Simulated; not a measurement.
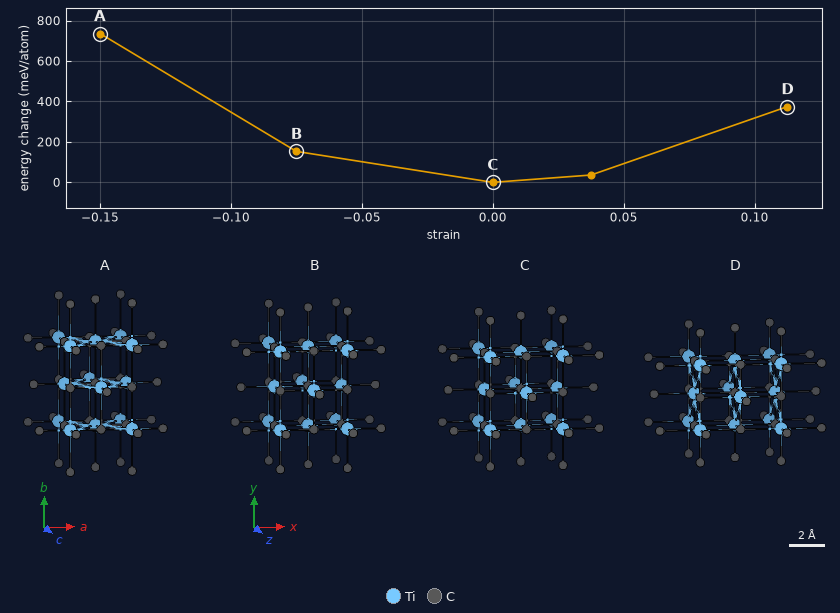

A crystal of TiC (Fm-3m): the cell is strained along x and oppositely along y, with the atoms kept at their fractional coordinates. x, y and z are the Cartesian axes of the input. The lettered frames are marked on the plot. The picture is a ball-and-stick view of the conventional cell (4 times the calculation's cell), seen along the c axis, with a slight tilt. Lengths and directions refer to the drawn axes.

The calculation used DFT r2SCAN, scalar-relativistic, plane waves, PAW. (plane-wave cutoff 500 eV; k-point mesh 24 × 24 × 24; occupations gaussian; smearing width 0.15 eV; no spin polarisation). Energies (free energies at the smearing named) are counted from the relaxed crystal.

### Read off the main features of the energy profile.

The lowest computed point lies at the strain 0.00 (0 meV/atom). The distortion takes the space group from Fm-3m to Fmmm. At the strain −0.15 the cell of the drawing goes a 4.328 → 3.679 Å, b 4.328 → 4.977 Å.

Time and hardware: 5 of the runs behind this (r2SCAN single point; inputs of 2 atoms) took 22 s to 2.4 min of wall time each (median 1.8 min), on one thread of Intel Xeon at 2.5 GHz (Skylake/Cascade Lake). The hosts were shared, and the program was a development build.
